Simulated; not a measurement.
# TaS2: a line through an energy map, part 2 of 2

Aim: follow the energy of TaS₂ (P6_3/mmc, No. 194; 6 atoms in the cell) along one coordinate, volume per atom, with the other held at c/a of the conventional cell = 3.153.

DFT PBE+D3(BJ), scalar-relativistic, plane waves, PAW. Earlier steps stand in the parts before.

## 7. Point (19.20 Å³, 3.153)

Input file input.yaml:

```yaml
crystal:
  lattice:
    - [3.4808902476, 0.0, 0.0]
    - [-1.7404451238, 3.0145393822, 0.0]
    - [0.0, 0.0, 10.9755950396]
  atoms:
    - { symbol: Ta, position: [0.0, 0.0, 0.25] }
    - { symbol: Ta, position: [0.0, 0.0, 0.75] }
    - { symbol: S, position: [0.3333333333, 0.6666666667, 0.1165932393] }
    - { symbol: S, position: [0.6666666667, 0.3333333333, 0.6165932393] }
    - { symbol: S, position: [0.3333333333, 0.6666666667, 0.3834067607] }
    - { symbol: S, position: [0.6666666667, 0.3333333333, 0.8834067607] }
basis:
  ecutwfc: 420
kpoints:
  mp_grid: { grid: [15, 15, 4] }
hamiltonian:
  xc: pbe
  dispersion: d3bj
scf:
  occupations: { method: gaussian, width: 0.15 }
output:
  forces: true
  stress: true
  eigenvalues: true
```

On the command line:

```bash
$ dft run input.yaml --threads 4 --pin off --max-ram 8192MiB --backend cpu --events-out ev --progress --plain --runs-dir out
```

What it wrote (excerpt; [...] marks lines left out):

```text
[...]
SCF converged after 6 iterations
Free energy (F): -23480.951098 eV
[...]
E sigma→0 (E₀):  -23480.917382 eV
Entropy (-TS):   -0.067432 eV (-11.239 meV/atom)
Fermi energy:    9.996038 eV
[...]
--- Forces (eV/Å), atoms counted from 1 ---
  atom   1  Ta     0.00000000    -0.00000000     0.00000000
  atom   2  Ta     0.00000000     0.00000000     0.00000000
  atom   3  S     -0.00000000    -0.00000000    -0.57474765
  atom   4  S     -0.00000000     0.00000000    -0.57474765
  atom   5  S      0.00000000    -0.00000000     0.57474765
  atom   6  S     -0.00000000     0.00000000     0.57474765
[...]
--- Stress (GPa, compression-positive) ---
      -10.247244       0.000000       0.000000
       -0.000000     -10.247244       0.000000
        0.000000       0.000000       6.515861
  P = ⅓ Tr σ = -4.6595 GPa (-46.595 kbar)
--- Band table (eV; the first three rows and the last of 81) ---
[...]
```

Run time: 17 s. Hardware: 4 threads of Intel Xeon at 2.50GHz (Skylake/Cascade Lake), shared host; peak memory 0.57 GiB.

On the map this point reads 97 meV/atom.

## 8. The run at (19.93 Å³, 3.153)

input.yaml, as its differences from that of step 7:

```diff
@@ -2,5 +2,5 @@
   lattice:
-    - [3.4808902476, 0.0, 0.0]
-    - [-1.7404451238, 3.0145393822, 0.0]
-    - [0.0, 0.0, 10.9755950396]
+    - [3.5249999029, 0.0, 0.0]
+    - [-1.7624999514, 3.0527394642, 0.0]
+    - [0.0, 0.0, 11.1146771937]
   atoms:
```

On the command line:

```bash
$ dft run input.yaml --threads 4 --pin off --max-ram 8192MiB --backend cpu --events-out ev --progress --plain --runs-dir out
```

What it wrote (excerpt; [...] marks lines left out):

```text
[...]
SCF converged after 6 iterations
Free energy (F): -23480.764496 eV
[...]
E sigma→0 (E₀):  -23480.729356 eV
Entropy (-TS):   -0.070279 eV (-11.713 meV/atom)
Fermi energy:    9.458244 eV
[...]
--- Forces (eV/Å), atoms counted from 1 ---
  atom   1  Ta     0.00000000    -0.00000000    -0.00000000
  atom   2  Ta    -0.00000000     0.00000000     0.00000000
  atom   3  S      0.00000000    -0.00000000    -0.09719023
  atom   4  S     -0.00000000     0.00000000    -0.09719023
  atom   5  S      0.00000000    -0.00000000     0.09719023
  atom   6  S     -0.00000000     0.00000000     0.09719023
[...]
--- Stress (GPa, compression-positive) ---
      -14.053053      -0.000000      -0.000000
       -0.000000     -14.053053      -0.000000
       -0.000000      -0.000000       2.045238
  P = ⅓ Tr σ = -8.6870 GPa (-86.870 kbar)
--- Band table (eV; the first three rows and the last of 81) ---
[...]
```

It took 10 s on 4 threads of Intel Xeon at 2.50GHz (Skylake/Cascade Lake), shared host; peak memory 0.58 GiB.

Energy on the map's scale: 128 meV/atom.

## 9. A run with other settings

input.yaml, as its differences from that of step 8:

```diff
@@ -20,6 +20,7 @@
 scf:
-  occupations: { method: gaussian, width: 0.15 }
+  occupations: { method: fixed }
+  max_iter: 75
 output:
   forces: true
+  eigenvalues: true
   stress: true
-  eigenvalues: true
```

On the command line:

```bash
$ dft run input.yaml --threads 4 --pin off --max-ram 8192MiB --backend cpu --events-out ev --progress --plain --runs-dir out
```

What it wrote (excerpt; [...] marks lines left out):

```text
Warning: RAYON_NUM_THREADS=4 ignored (pool sized by the plan → 4); use --threads N
[...]
[... 4 set-up lines as earlier in the session ...]
[...]
Crystal: 6 atoms, lattice volume = 119.604 Å³
Basis set: ecut = 420 eV, 2335 PW (Γ), exchange–correlation on 48×48×150 points (8 copies of the dense FFT grid, shifted against one another)
Bands: 31, of which v1, the nominal top of the filled ones, is band 25 counted from 1 (24 counted from 0)
[... 1 set-up line as earlier in the session ...]
Space group: P63/mmc (ITA 194), of the structure as read, at distance tolerance 4.9e-5 Å
k-points: 81 of 900
[...]
SCF iter   1: F=—  HF=-23480.248339 eV  |F-HF|=—  |Δ(HF+E_count)|=         —  Δρ=3.75e-3  dr2=7.39e-3  ethr=1.77e-3  ⟨swp⟩=5.0  Hψ=9986  notcnv=0  defer=229
[...]
SCF iter   6: F=-23480.256570 eV  HF=-23480.256570 eV  |F-HF|=1.32e-7  |Δ(HF+E_count)|=   6.32e-7  Δρ=7.97e-6  dr2=7.96e-8  ethr=2.00e-10  ⟨swp⟩=11.4  Hψ=12763  notcnv=0
WARN: a fill by count may have filled part of one level: at k-index 79 the highest filled band, 9.855458 eV, and the lowest empty band, 9.855458 eV, stand 0.000e0 eV apart, within the solve's uncertainty, 3.162e-4 eV. If they are one level, whatever splits it, however little, can move the [...]
SCF converged after 6 iterations
Free energy (F): -23480.256570 eV
[...]
E sigma→0 (E₀):  -23480.256570 eV
Fermi energy:    11.058569 eV
[...]
--- Forces (eV/Å), atoms counted from 1 ---
  atom   1  Ta     0.00000000    -0.00000000    -0.00000000
  atom   2  Ta     0.00000000     0.00000000     0.00000000
  atom   3  S      0.00000000    -0.00000000    -0.39357737
  atom   4  S     -0.00000000     0.00000000    -0.39357737
  atom   5  S      0.00000000     0.00000000     0.39357737
  atom   6  S     -0.00000000    -0.00000000     0.39357737
[...]
--- Stress (GPa, compression-positive) ---
      -13.661564      -0.000000       0.000000
       -0.000000     -13.661564      -0.000000
        0.000000      -0.000000       4.309166
  P = ⅓ Tr σ = -7.6713 GPa (-76.713 kbar)
--- Band table (eV; the first three rows and the last of 81) ---
[...]
```

It took 12 s on 4 threads of Intel Xeon at 2.50GHz (Skylake/Cascade Lake), shared host; peak memory 0.57 GiB.

## 10. Checking the result

This run ends as converged, with warnings (band overlap at count, metallic iterate, unresolved pair at count). Its log warns: «a fill by count may have filled part of one level: at k-index 79 the highest filled band, 9.855458 eV, and the lowest empty band, 9.855458 eV, stand 0.000e0 eV apart ...»

In the input, scf.occupations.method is fixed; scf.occupations.width is missing. The risk: fixed occupations where they can't hold. It still converged here, which does not make the setting sound.

To undo it: set scf.occupations.method to gaussian and scf.occupations.width to 0.15.

| run | ending | energy change | pressure (GPa) | gap (eV) | force (eV/Å) | cycles | time |
| --- | --- | --- | --- | --- | --- | --- | --- |
| step 8 | converged | 0 | -8.7 | 0.00 | 0.10 | 6 | 10 s |
| altered | converged | +78.8 meV/atom (σ→0) | -7.7 | 0.00 | 0.39 | 6 | 12 s |

Changing the smearing moves the energy by +78.8 meV/atom (σ→0 values), and the pressure goes from -8.7 to -7.7 GPa and the largest force goes from 0.10 to 0.39 eV/Å.

## 11. Point (20.67 Å³, 3.153)

input.yaml, as its differences from that of step 8:

```diff
@@ -2,5 +2,5 @@
   lattice:
-    - [3.5249999029, 0.0, 0.0]
-    - [-1.7624999514, 3.0527394642, 0.0]
-    - [0.0, 0.0, 11.1146771937]
+    - [3.5679748968, 0.0, 0.0]
+    - [-1.7839874484, 3.0899569008, 0.0]
+    - [0.0, 0.0, 11.2501816472]
   atoms:
```

On the command line:

```bash
$ dft run input.yaml --threads 4 --pin off --max-ram 8192MiB --backend cpu --events-out ev --progress --plain --runs-dir out
```

What it wrote (excerpt; [...] marks lines left out):

```text
[...]
SCF converged after 6 iterations
Free energy (F): -23480.477718 eV
[...]
E sigma→0 (E₀):  -23480.441135 eV
Entropy (-TS):   -0.073167 eV (-12.195 meV/atom)
Fermi energy:    8.958504 eV
[...]
--- Forces (eV/Å), atoms counted from 1 ---
  atom   1  Ta     0.00000000    -0.00000000     0.00000000
  atom   2  Ta     0.00000000     0.00000000     0.00000000
  atom   3  S     -0.00000000    -0.00000000     0.32083303
  atom   4  S      0.00000000     0.00000000     0.32083303
  atom   5  S      0.00000000    -0.00000000    -0.32083303
  atom   6  S      0.00000000     0.00000000    -0.32083303
[...]
--- Stress (GPa, compression-positive) ---
      -17.084951       0.000000       0.000000
        0.000000     -17.084951       0.000000
        0.000000       0.000000      -1.684950
  P = ⅓ Tr σ = -11.9516 GPa (-119.516 kbar)
--- Band table (eV; the first three rows and the last of 81) ---
[...]
```

Wall time 13 s (4 threads of Intel Xeon at 2.50GHz (Skylake/Cascade Lake), shared host); peak memory 0.59 GiB.

That is 176 meV/atom from the zero.

## 12. Results

What follows sums up all 2 parts.

```
volume per atom (Å³)  step  energy (meV/atom)  slope (meV/atom per Å³)  pressure (GPa)  largest force on an atom (eV/Å)
               16.24     3                231                     −143            23.0                             3.28
               16.98     4                147                      −86            13.8                             2.46
               17.72     5                101                      −40             6.4                             1.74
               18.46     6                 86                       −2             0.3                             1.12
               19.20     7                 97                       29            −4.7                             0.57
               19.93     8                128                       54            −8.7                             0.10
               20.67    11                176                       75           −12.0                             0.32
```

Energies count from the relaxed crystal. Slopes come from the forces (and the stress, where the cell changes), not from differences of energies.

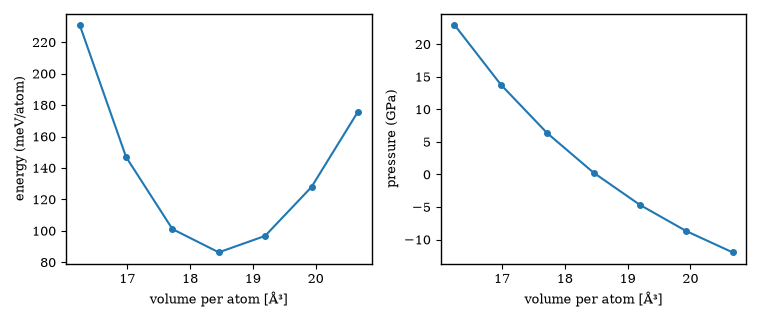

Energy and pressure along the line.

| run | outcome |
| --- | --- |
| step 9, run with occupations.method fixed, width left out (against step 8) | converged, 6 SCF cycles; not a sound result |

**Reading.** Along the line the energy is lowest at 18.46 Å³, 86 meV/atom from the zero. Energies and slopes round the minimum, fitted together, put the minimum at 18.494 Å³, with a curvature of about 46 meV/atom per (Å³)². V·d²E/dV² there is about 140 GPa, a bulk modulus under this line's constraint. The well is lopsided: two grid steps out, the energy rises by 61 meV/atom towards smaller values and 42 meV/atom towards larger ones. The highest point computed, at 16.24 Å³, lies 145 meV/atom above the lowest. This is one cut through a surface in two coordinates; the map's lowest point lies off it. A rigid map gives upper bounds: relaxing the other coordinates can only lower a point. Spin-orbit coupling is left out for Ta.
